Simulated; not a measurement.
## Single-point calculation of InSe

- system: InSe (slab, 8 atoms in the cell)
- method: DFT PBE+D3(BJ), scalar-relativistic, plane waves, PAW, PAW set soft_1, no spin polarisation

The structure derives from an entry of the Crystallography Open Database.

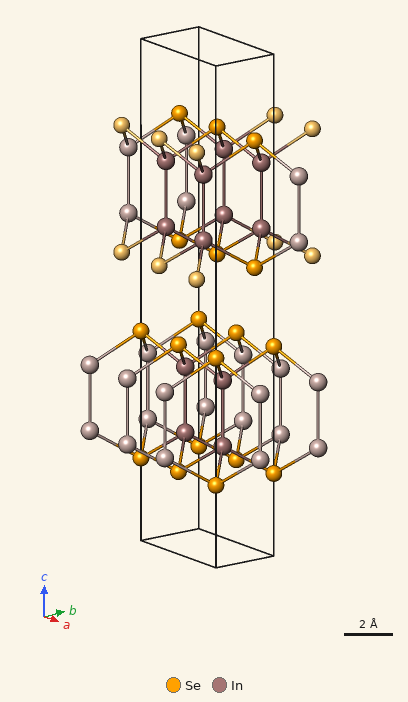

*The input geometry (ball-and-stick view of the 2 × 1 repeat of the cell, with the vacuum cut short, seen slightly off an axis; neighbours outside the cell are drawn fainter). An atom can appear more than once, as a periodic image.*

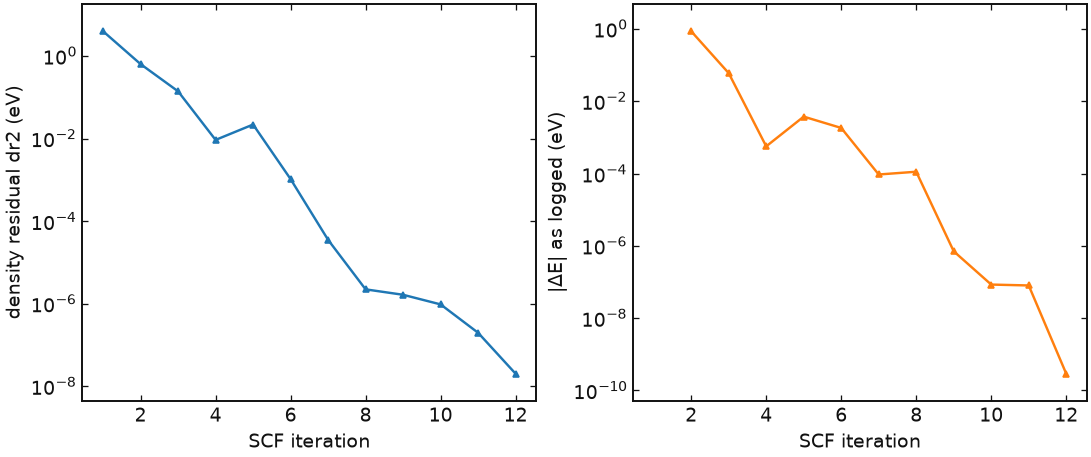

*Convergence of the self-consistent field: density residual dr2 and size of the energy change against the SCF iteration.*

The residual comes down, with one marked jump up, by a factor of about 2.5, at step 5.

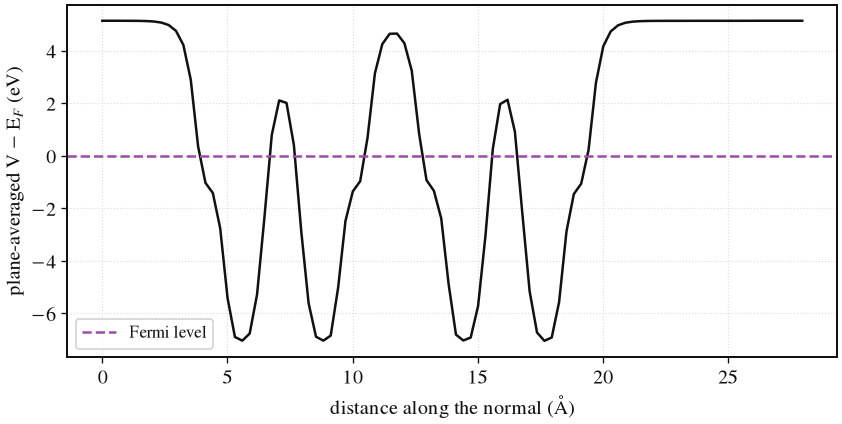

*Plane average of the electrostatic potential energy of an electron across the cell, from the Fermi level.*

The vacuum level lies 5.13 eV above the Fermi level.

These pictures come from the run below.

Input file
```yaml
crystal:
  lattice:
    - [4.0266104808, 0.0, 0.0]
    - [-2.0133052404, 3.4871469675, 0.0]
    - [0.0, 0.0, 28.2707100106]
  atoms:
    - { symbol: Se, position: [0.0, 0.0, 0.1591753443] }
    - { symbol: In, position: [0.6666666667, 0.3333333333, 0.2049979901] }
    - { symbol: In, position: [0.6666666667, 0.3333333333, 0.3038451606] }
    - { symbol: Se, position: [0.0, 0.0, 0.3496677304] }
    - { symbol: Se, position: [0.0, 0.6666666667, 0.4738244989] }
    - { symbol: In, position: [0.6666666667, 1.0, 0.5196471447] }
    - { symbol: In, position: [0.6666666667, 1.0, 0.6184943152] }
    - { symbol: Se, position: [0.0, 0.6666666667, 0.664316885] }
basis:
  ecutwfc: 420
kpoints:
  mp_grid: { grid: [9, 9, 1] }
hamiltonian:
  xc: pbe
  pseudopotentials: { kind: paw, paw: { folder: soft_1 } }
  dispersion: d3bj
scf:
  occupations: { method: gaussian, width: 0.05 }
output:
  forces: true
  eigenvalues: true
efield:
  axis: 3
  dipole_correction: true
  ramp_width: 0.04
```

Launch command:
```bash
dft run input.yaml --threads 1 --pin off --max-ram 3072MiB --backend cpu --events-out ev --progress --plain --runs-dir out
```

What the program printed
```
Engine: dft, aarch64-unknown-linux-gnu
Pseudopotentials: kind: paw
Pseudopotential: Se, paw, valence charge 16, recommended cutoff 420 eV (normal), [file]
Pseudopotential: In, paw, valence charge 13, recommended cutoff 420 eV (normal), [file]
Functional definition: PBE
  parameter kappa = 0.804
  parameter beta = 0.06672455060314922
  exchange = pbe_x(kappa = kappa, mu = beta*pi^2/3)
  correlation = pbe_c(beta = beta)
Crystal: 8 atoms, lattice volume = 396.960 Å³
Basis set: ecut = 420 eV, 7811 PW (Γ), exchange–correlation on 54×54×384 points (8 copies of the dense FFT grid, shifted against one another)
Bands: 70, of which v1, the nominal top of the filled ones, is band 58 counted from 1 (57 counted from 0)
Symmetry: 1 space group operations
k-points: 41 of 81 (time reversal used)
Non-local potential: Se, projectors of the file, l = 0: 2, l = 1: 2, l = 2: 3, l = 3: 1
Non-local potential: In, projectors of the file, l = 0: 2, l = 1: 2, l = 2: 2, l = 3: 1
PAW form: soft (Blöchl's): semilocal exchange-correlation on the pseudo side does not see the compensation charge
PAW one-centre angular grid: Se, 590 points (default); XC on 64 Gauss nodes
PAW one-centre angular grid: In, 590 points (default); XC on 64 Gauss nodes
Initial density: superposition of atomic densities (neutral atoms: chi_scale 0, normalization atom)
Initial wavefunctions: pseudopotential atomic-orbital guess
Functional: x = pbe(κ = 0.804, μ = 0.2195149727645171), c = pbe(β = 0.06672455060314922)
SCF iter   1: F=—  HF=-44275.062078 eV  |F-HF|=—  |Δ(HF+E_count)|=         —  Δρ=2.26e-2  dr2=3.96e0  ethr=3.10e-3  p=0.000 e·Å  D=1.91e-6 V/Å  ΔV_dip=-0.00 eV  dr2_dipole=1.81e-10  V_vac-E_F(+/−)=5.67/5.67 eV  ⟨swp⟩=6.9  Hψ=12018  notcnv=0  defer=21
efield: sawtooth ramp at fractional position 0.8917 (placed from the atoms, in the widest stretch of the axis that holds none; the zero of the levels goes with the place), width 0.0400; the density the first Hamiltonian is built on has a dipole p = 0.000 e·Å; the dipole correction subtracts the counter field D = 1.91e-6 V/Å, which shifts the + side's vacuum level by -0.00 eV against the − side's; the planar-averaged density in the ramp window peaks in size at 1.4e-5 e/Å³
preconditioner: auto → Resta (q_TF=auto, 2.223 Å⁻¹)  ε∞=2.4  [insulator: Δε(μ)=1.322 eV  Ē_g=13.574 eV  σ=0.050 eV  W_gap=1.00  n_scr=86 (ndim 8)  ℏωp=16.2 eV  f_vac=0.399  D(μ)=0.00/eV (n_scr^D=0)  ε∞_Penn≈2.4  vacuum switching on, ρ_ref=1.3e-2 e/Å³]
SCF iter   2: F=—  HF=-44274.203670 eV  |F-HF|=—  |Δ(HF+E_count)|=   8.58e-1  Δρ=1.11e-2  dr2=6.34e-1  ethr=3.10e-3  p=-0.000 e·Å  D=-7.06e-7 V/Å  ΔV_dip=0.00 eV  dr2_dipole=1.29e-9  V_vac-E_F(+/−)=5.68/5.68 eV  ⟨swp⟩=3.1  Hψ=4160  notcnv=0  defer=300
SCF iter   3: F=—  HF=-44274.144120 eV  |F-HF|=—  |Δ(HF+E_count)|=   5.96e-2  Δρ=5.92e-3  dr2=1.39e-1  ethr=5.47e-4  p=0.000 e·Å  D=1.20e-5 V/Å  ΔV_dip=-0.00 eV  dr2_dipole=9.63e-9  V_vac-E_F(+/−)=5.27/5.27 eV  ⟨swp⟩=3.3  Hψ=4221  notcnv=0  defer=300
SCF iter   4: F=—  HF=-44274.143556 eV  |F-HF|=—  |Δ(HF+E_count)|=   5.64e-4  Δρ=1.21e-3  dr2=9.25e-3  ethr=1.20e-4  p=-0.000 e·Å  D=-2.35e-5 V/Å  ΔV_dip=0.00 eV  dr2_dipole=7.55e-8  V_vac-E_F(+/−)=5.20/5.20 eV  ⟨swp⟩=2.0  Hψ=3386  notcnv=0  defer=300
SCF iter   5: F=—  HF=-44274.147300 eV  |F-HF|=—  |Δ(HF+E_count)|=   3.74e-3  Δρ=6.52e-4  dr2=2.18e-2  ethr=7.97e-6  p=0.000 e·Å  D=6.50e-5 V/Å  ΔV_dip=-0.00 eV  dr2_dipole=5.37e-7  V_vac-E_F(+/−)=5.07/5.08 eV  ⟨swp⟩=2.3  Hψ=4178  notcnv=0  defer=300
SCF iter   6: F=—  HF=-44274.145484 eV  |F-HF|=—  |Δ(HF+E_count)|=   1.82e-3  Δρ=2.40e-4  dr2=1.04e-3  ethr=7.97e-6  p=-0.000 e·Å  D=-1.75e-5 V/Å  ΔV_dip=0.00 eV  dr2_dipole=4.35e-8  V_vac-E_F(+/−)=5.15/5.15 eV  ⟨swp⟩=1.7  Hψ=3201  notcnv=0  defer=300
SCF iter   7: F=—  HF=-44274.145577 eV  |F-HF|=—  |Δ(HF+E_count)|=   9.39e-5  Δρ=8.43e-5  dr2=3.51e-5  ethr=8.95e-7  p=0.000 e·Å  D=1.33e-5 V/Å  ΔV_dip=-0.00 eV  dr2_dipole=2.00e-8  V_vac-E_F(+/−)=5.13/5.14 eV  ⟨swp⟩=1.7  Hψ=3086  notcnv=0  defer=300
SCF iter   8: F=—  HF=-44274.145689 eV  |F-HF|=—  |Δ(HF+E_count)|=   1.12e-4  Δρ=2.11e-5  dr2=2.22e-6  ethr=3.03e-8  p=-0.000 e·Å  D=-5.49e-5 V/Å  ΔV_dip=0.00 eV  dr2_dipole=4.17e-7  V_vac-E_F(+/−)=5.13/5.13 eV  ⟨swp⟩=2.0  Hψ=4949  notcnv=0  defer=300
SCF iter   9: F=—  HF=-44274.145690 eV  |F-HF|=—  |Δ(HF+E_count)|=   7.06e-7  Δρ=9.75e-6  dr2=1.64e-6  ethr=1.91e-9  p=0.000 e·Å  D=1.04e-4 V/Å  ΔV_dip=-0.00 eV  dr2_dipole=1.40e-6  V_vac-E_F(+/−)=5.13/5.13 eV  ⟨swp⟩=2.0  Hψ=4936  notcnv=0  defer=300
SCF iter  10: F=—  HF=-44274.145690 eV  |F-HF|=—  |Δ(HF+E_count)|=   8.49e-8  Δρ=6.67e-6  dr2=9.59e-7  ethr=1.41e-9  p=-0.000 e·Å  D=-7.96e-5 V/Å  ΔV_dip=0.00 eV  dr2_dipole=8.44e-7  V_vac-E_F(+/−)=5.13/5.13 eV  ⟨swp⟩=2.0  Hψ=2964  notcnv=0  defer=300
SCF iter  11: F=—  HF=-44274.145690 eV  |F-HF|=—  |Δ(HF+E_count)|=   8.02e-8  Δρ=3.21e-6  dr2=1.97e-7  ethr=8.27e-10  p=-0.000 e·Å  D=-3.43e-5 V/Å  ΔV_dip=0.00 eV  dr2_dipole=1.65e-7  V_vac-E_F(+/−)=5.13/5.13 eV  ⟨swp⟩=1.9  Hψ=2672  notcnv=0  defer=300
SCF iter  12: F=-44274.145690 eV  HF=-44274.145690 eV  |F-HF|=2.54e-8  |Δ(HF+E_count)|=  2.91e-10  Δρ=1.02e-6  dr2=2.01e-8  ethr=8.62e-11  p=-0.000 e·Å  D=-8.18e-6 V/Å  ΔV_dip=0.00 eV  dr2_dipole=1.14e-8  V_vac-E_F(+/−)=5.13/5.13 eV  ⟨swp⟩=13.8  Hψ=13320  notcnv=0
SCF 1 converged in 12 iterations: F = -44274.145690 eV  dr2 = 2.01e-8
  greatest PAW one-centre occupation: 1.000 electrons in one spin orbital (limit 2), on the Se atom at site 3 (counted from 0), in its partial waves of l = 2
SCF converged after 12 iterations
Free energy (F): -44274.145690 eV
Harris-Foulkes:  -44274.145690 eV  (|F-HF|=2.54e-8)
Internal energy: -44274.145690 eV  (E = F + TS)
E sigma→0 (E₀):  -44274.145690 eV
Fermi energy:    2.152626 eV
Dipole field:    D = 0.000094 V/Å  (p = 0.000205 e·Å, saw-weighted, corrected)
Work function:   Φ+ = 5.1310 eV   Φ− = 5.1336 eV
Levels:          The Fermi level and band energies are counted from a zero that moves with the ramp; work functions are not
--- Per-component energies (eV) ---
  E_band       = -2425.709717
  E_kinetic    = 1314.515851
  E_local      = -79063.623865  (includes V_loc(G=0)·N_el)
  E_nonlocal   = -108.722266
  E_hartree    = 39005.946118
  E_xc         = -910.460350
  E_vxc        = -716.599161  (∫ρ·V_xc dr)
  E_paw        = -25358.671807  (= ΣΔE_a)
  E_vpaw       = -1863.166188  (= ΣTr[D̂ρ^β])
  E_aug_tail   = -0.000881  (compensation charges beyond the density's cutoff)
  E_efield     = 0.000000  (sawtooth field / dipole correction)
  E_vefield    = 0.000000  (∫n·V_field dr)
  E_ewald      = 20848.866076
  E_disp       = -1.994566  (pairwise vdW)
  E_smearing   = -0.000000  (= −TS)
  E_closure    = -0.000000  (closes the sum)
  Σ components = -44274.145690   (vs F -44274.145690, Δ=0.00e0)
--- Forces (eV/Å), atoms counted from 1 ---
  atom   1  Se    -0.00081931     0.00052955     0.00352090
  atom   2  In    -0.00220162     0.00192657    -0.00128197
  atom   3  In     0.00617546    -0.00023482     0.02363377
  atom   4  Se    -0.02252689     0.03133262     0.02542391
  atom   5  Se     0.01587176    -0.03517528    -0.02547773
  atom   6  In     0.00288421     0.00546506    -0.02359116
  atom   7  In     0.00056761    -0.00286978     0.00132949
  atom   8  Se     0.00004895    -0.00097423    -0.00358474
  max |Σ_I F_I| component: 2.75e-5 eV/Å
--- Band table (eV; the first three rows and the last of 41) ---
  k-point 0: bands = ["-45.3690", "-45.3690", "-45.3688", "-45.3688", "-45.3472", "-45.3472", "-45.3469", "-45.3469", "-45.3434", "-45.3433", "-45.3431", "-45.3431", "-45.3336", "-45.3335", "-45.3185", "-45.3184", "-45.3182", "-45.3182", "-45.3077", "-45.3075", "-12.7224", "-12.7223", "-12.5377", "-12.5375", "-12.5370", "-12.5368", "-12.4550", "-12.4549", "-12.4549", "-12.4548", "-12.4457", "-12.4456", "-12.4456", "-12.4455", "-12.2709", "-12.2708", "-12.2705", "-12.2704", "-12.2405", "-12.2388", "-11.2745", "-11.1969", "-11.1140", "-11.0600", "-4.1216", "-4.0079", "-1.9354", "-1.6028", "0.7866", "0.7998", "0.8473", "0.8483", "0.8899", "0.8976", "0.9211", "0.9226", "0.9376", "1.5113", "2.7462", "3.2343", "4.1068", "4.1814", "6.3513", "6.3524", "6.3723", "6.3730", "6.8252", "6.9996", "7.5251", "7.6017"]
  k-point 1: bands = ["-45.3690", "-45.3690", "-45.3688", "-45.3688", "-45.3472", "-45.3471", "-45.3469", "-45.3469", "-45.3434", "-45.3434", "-45.3432", "-45.3431", "-45.3336", "-45.3335", "-45.3185", "-45.3184", "-45.3182", "-45.3182", "-45.3077", "-45.3075", "-12.7218", "-12.7215", "-12.5780", "-12.5764", "-12.5359", "-12.5354", "-12.4991", "-12.4976", "-12.4503", "-12.4502", "-12.4471", "-12.4470", "-12.4389", "-12.4388", "-12.2988", "-12.2979", "-12.2718", "-12.2715", "-12.2010", "-12.2006", "-11.1508", "-11.0756", "-10.9971", "-10.9452", "-4.0526", "-3.9508", "-1.9427", "-1.6844", "0.0682", "0.2003", "0.2485", "0.3609", "0.6642", "0.6929", "0.7677", "0.7835", "1.0844", "1.5509", "3.3612", "3.6866", "4.6943", "4.7602", "5.7430", "5.7915", "6.4680", "6.4806", "6.8862", "6.9990", "7.1602", "7.3067"]
  k-point 2: bands = ["-45.3690", "-45.3689", "-45.3688", "-45.3687", "-45.3472", "-45.3471", "-45.3469", "-45.3468", "-45.3435", "-45.3434", "-45.3432", "-45.3431", "-45.3336", "-45.3334", "-45.3185", "-45.3184", "-45.3183", "-45.3182", "-45.3077", "-45.3074", "-12.7343", "-12.7329", "-12.6472", "-12.6450", "-12.5925", "-12.5897", "-12.5339", "-12.5334", "-12.4584", "-12.4583", "-12.4273", "-12.4271", "-12.4195", "-12.4195", "-12.3182", "-12.3175", "-12.2743", "-12.2741", "-12.1589", "-12.1586", "-10.8389", "-10.7683", "-10.6999", "-10.6534", "-3.9198", "-3.8570", "-2.1908", "-2.1032", "-0.9503", "-0.7680", "-0.5260", "-0.1665", "0.3267", "0.3594", "0.4634", "0.4856", "1.1079", "1.4341", "3.9496", "4.0857", "4.3645", "4.5209", "6.0315", "6.0573", "6.2463", "6.3799", "6.6152", "6.6347", "7.3611", "7.4959"]
  k-point 40: bands = ["-45.3690", "-45.3689", "-45.3687", "-45.3686", "-45.3471", "-45.3469", "-45.3469", "-45.3467", "-45.3434", "-45.3434", "-45.3432", "-45.3431", "-45.3335", "-45.3334", "-45.3185", "-45.3184", "-45.3183", "-45.3182", "-45.3076", "-45.3073", "-12.8134", "-12.8089", "-12.7082", "-12.7040", "-12.6669", "-12.6665", "-12.5405", "-12.5402", "-12.4656", "-12.4655", "-12.3980", "-12.3979", "-12.3903", "-12.3901", "-12.3287", "-12.3282", "-12.2810", "-12.2808", "-12.1147", "-12.1146", "-10.2693", "-10.1946", "-10.1517", "-10.1088", "-4.0706", "-4.0416", "-3.1884", "-3.1399", "-1.3941", "-1.1949", "-0.5983", "-0.5163", "-0.4438", "-0.3914", "-0.2483", "0.0348", "0.6182", "0.8235", "3.8602", "3.9423", "4.0577", "4.1472", "5.8289", "5.9158", "5.9893", "6.1170", "6.2884", "6.3565", "8.0767", "8.1894"]
```

Results in brief

- outcome: converged
- electrons treated: 116
- free energy: −44274.1457 eV
- vacuum level above the Fermi level, top face: 5.13 eV
- vacuum level above the Fermi level, bottom face: 5.13 eV
- Fermi energy: 2.153 eV
- gap on the k-point mesh: 1.19 eV
- vacuum level above the Fermi level (upper face): 5.13 eV
- largest force (length of the vector): 0.046 eV/Å
- hardware: 1 thread of Arm Neoverse V1, 24 GiB of memory available, shared host
- wall time: 2.7 min
- peak memory: 1 GiB
